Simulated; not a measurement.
**Energy of BP along an even scaling of the cell**

System: BP (2 atoms in the cell).
Method: DFT PBE, scalar-relativistic, plane waves, PAW, no spin polarisation.

The 7 runs differ only in the geometry, by an even scaling of the cell at fixed fractional positions. The structure comes from a database or a generator, so it may or may not be a known phase.

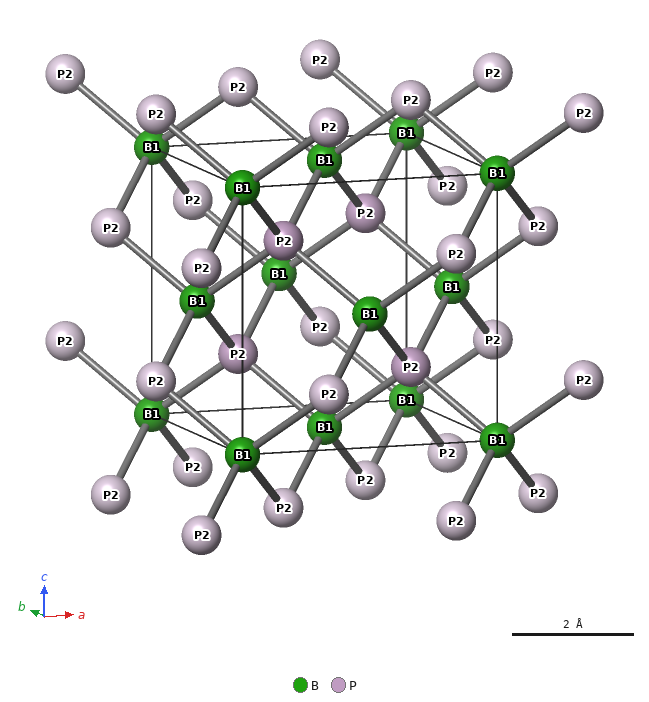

Figure 1. The structure of run 4 (ball-and-stick view of the cell 4 times as large as that of the calculation, set on its symmetry axes, seen slightly off an axis; neighbours outside the cell are drawn fainter; atoms are numbered from 1 in the order of the input).

**Input of run 4**
```yaml
crystal:
  lattice:
    - [0.0, 2.2511792064, 2.2511792064]
    - [2.2511792064, 0.0, 2.2511792064]
    - [2.2511792064, 2.2511792064, 0.0]
  atoms:
    - { symbol: B, position: [0.0, 0.0, 0.0] }
    - { symbol: P, position: [0.25, 0.25, 0.25] }
basis:
  ecutwfc: 420
kpoints:
  mp_grid: { grid: [10, 10, 10] }
hamiltonian:
  xc: pbe
scf:
  occupations: { method: gaussian, width: 0.02 }
output:
  forces: true
  stress: true
  eigenvalues: true
```

Command:
```bash
dft run input.yaml --threads 1 --pin off --max-ram 2560MiB --backend cpu --events-out ev --progress --plain --runs-dir out
```

Run 3 differs from it as follows:
```diff
-    - [0.0, 2.2511792064, 2.2511792064]
-    - [2.2511792064, 0.0, 2.2511792064]
-    - [2.2511792064, 2.2511792064, 0.0]
+    - [0.0, 2.2277277175, 2.2277277175]
+    - [2.2277277175, 0.0, 2.2277277175]
+    - [2.2277277175, 2.2277277175, 0.0]
```

**Results, with one run withheld**

```tsv
run	volume per atom (Å³)	free energy per atom, from the lowest run given (meV)	pressure (GPa)	gap on the mesh (eV)
1	10.350	99.91	26.36	1.07
2	10.703	50.99	18.27	1.12
3	11.056	?	?	?
4	11.409	0.58	5.24	1.21
5	12.114	0.00	−4.51	1.29
6	12.467	14.36	−8.43	1.33
7	12.938	45.78	−12.84	1.38
```

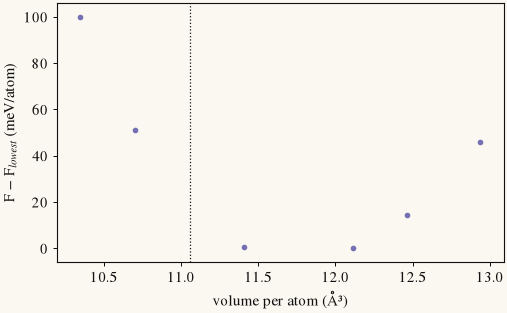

Figure 2. Free energy per atom of the runs given; the dotted line marks run 3.

What should run 3 give?

A cubic polynomial in V^(−2/3) (the Birch–Murnaghan form), fitted to the 6 runs given, misses them by at most 0.02 meV per atom. With x = V^(−2/3) − 0.19513 Å⁻², it reads F = −3.8973 + 1276 x + 3.5625e+05 x² − 1.8297e+05 x³ (meV per atom). At run 3 it gives 18.62 meV per atom, and the run itself gives 18.62. The slope of the fit gives a pressure −dF/dV of 11.27 GPa there, and the run prints 11.29 GPa. The fit has its minimum at 11.763 Å³ per atom, where V d²F/dV² gives 162 GPa: the bulk modulus at this level, since symmetry fixes the shape and the positions. The gap on the mesh goes, without turning, from 1.07 eV in run 1 to 1.38 eV in run 7; run 3 has 1.17 eV. These are gaps of this functional on this mesh, which can miss the band edges; they aren't the measured gap.

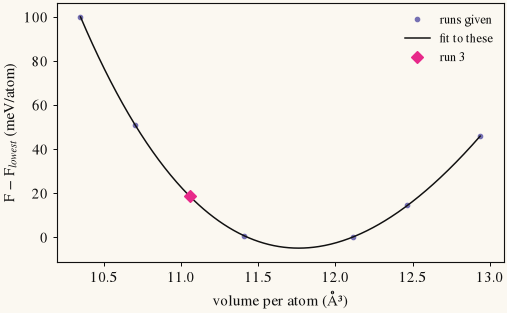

Figure 3. The fit and the withheld run.

**Output, shortened to warnings, some set-up lines, iterations and results (run 3)**
```
Basis set: ecut = 420 eV, 411 PW (Γ), exchange–correlation on 48×48×48 points (8 copies of the dense FFT grid, shifted against one another)
Symmetry: 24 space group operations
k-points: 47 of 1000 (time reversal used)
Initial density: superposition of atomic densities (neutral atoms: chi_scale 0, normalization atom), corrected by the library's trained network
[...]
SCF iter   1: F=—  HF=-912.399461 eV  |F-HF|=—  |Δ(HF+E_count)|=         —  Δρ=1.69e-3  dr2=4.67e-4  ethr=1.77e-3  ⟨swp⟩=6.2  Hψ=3461  notcnv=0
SCF iter   2: F=—  HF=-912.399617 eV  |F-HF|=—  |Δ(HF+E_count)|=   1.56e-4  Δρ=8.65e-4  dr2=1.37e-4  ethr=5.84e-6  ⟨swp⟩=2.1  Hψ=1012  notcnv=0
SCF iter   3: F=—  HF=-912.399608 eV  |F-HF|=—  |Δ(HF+E_count)|=   9.02e-6  Δρ=3.88e-4  dr2=1.32e-5  ethr=1.71e-6  ⟨swp⟩=2.0  Hψ=554  notcnv=0
SCF iter   4: F=—  HF=-912.399632 eV  |F-HF|=—  |Δ(HF+E_count)|=   2.33e-5  Δρ=9.19e-5  dr2=1.77e-6  ethr=1.64e-7  ⟨swp⟩=2.0  Hψ=564  notcnv=0
SCF iter   5: F=-912.399632 eV  HF=-912.399632 eV  |F-HF|=4.74e-10  |Δ(HF+E_count)|=   3.23e-8  Δρ=6.57e-6  dr2=8.74e-9  ethr=2.22e-8  ⟨swp⟩=2.4  Hψ=549  notcnv=0
SCF iter   6: F=-912.399632 eV  HF=-912.399632 eV  |F-HF|=4.53e-10  |Δ(HF+E_count)|=   5.23e-9  Δρ=1.91e-6  dr2=9.02e-10  ethr=1.09e-10  ⟨swp⟩=2.7  Hψ=1743  notcnv=0
SCF 1 converged in 6 iterations: F = -912.399632 eV  dr2 = 9.02e-10
SCF converged after 6 iterations
Free energy (F): -912.399632 eV
Harris-Foulkes:  -912.399632 eV  (|F-HF|=4.53e-10)
Internal energy: -912.399632 eV  (E = F + TS)
E sigma→0 (E₀):  -912.399632 eV
Fermi energy:    10.615171 eV
--- Per-component energies (eV) ---
  E_band       = 26.584053
  E_kinetic    = 124.518058
  E_local      = -64.011875  (includes V_loc(G=0)·N_el)
  E_nonlocal   = 45.409791
  E_hartree    = 16.376772
  E_xc         = -95.799164
  E_vxc        = -101.752836  (∫ρ·V_xc dr)
  E_paw        = -648.112500  (= ΣΔE_a)
  E_vpaw       = -10.332597  (= ΣTr[D̂ρ^β])
  E_aug_tail   = 0.000000  (compensation charges beyond the density's cutoff)
  E_ewald      = -290.780713
  E_smearing   = -0.000000  (= −TS)
  E_closure    = -0.000000  (closes the sum)
  Σ components = -912.399632   (vs F -912.399632, Δ=0.00e0)
--- Forces (eV/Å), atoms counted from 1 ---
  atom   1  B      0.00000000    -0.00000000     0.00000000
  atom   2  P     -0.00000000    -0.00000000    -0.00000000
  max |Σ_I F_I| component: 3.33e-16 eV/Å
--- Stress (GPa, compression-positive) ---
       11.286997      -0.000000      -0.000000
       -0.000000      11.286997       0.000000
        0.000000       0.000000      11.286997
  P = ⅓ Tr σ = 11.2870 GPa (112.870 kbar)
```

Time and hardware: 7 timed runs behind this (PBE single point; inputs of 2 atoms) took 0.58 to 0.65 s of wall time each (median 0.62 s), on one thread of AMD EPYC 9R45 (Zen 5). The hosts were shared, and the program was a development build.
